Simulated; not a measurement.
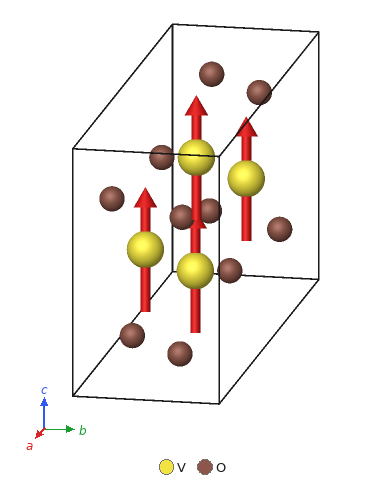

Crystal structure, spheres-only style, seen slightly off an axis. The simulation cell is outlined; an atom on or near a face, edge or corner is repeated at each equivalent position. Arrows are the site magnetic moments above 0.25 μB (those induced on non-metal atoms are left out); longer means larger, and red and blue are up and down (without spin-orbit coupling the axis itself is arbitrary).

This is the state reached for VO2. Run with an electronic-structure code, DFT PBE, scalar-relativistic, plane waves, PAW and these settings: a kinetic-energy cutoff of 420 eV, a 4×12×8 grid in reciprocal space, Gaussian smearing of 0.1 eV, collinear spins.

**How are the moments ordered?**

Ferromagnetic (within this cell). Site moments: 4 V +0.8 μB. The net spin moment of the whole cell is 4.0 μB, including what lies between the atoms and on sites without an arrow.

The structure was taken from a structure as deposited in the Crystallography Open Database. The structure drawn was relaxed with DFT PBE, scalar-relativistic, plane waves, PAW.

Timing: a run of the PBE cell relaxation behind this (12 atoms in its input) took 5.5 min on 2 threads of Intel Xeon 6975P-C (Granite Rapids), with a peak memory of 1.3 GiB. Command: `dft run input.yaml --threads 2 --pin off --max-ram 5120MiB --backend cpu --events-out ev --progress --plain --runs-dir out`. The host was shared, and the program was a development build.
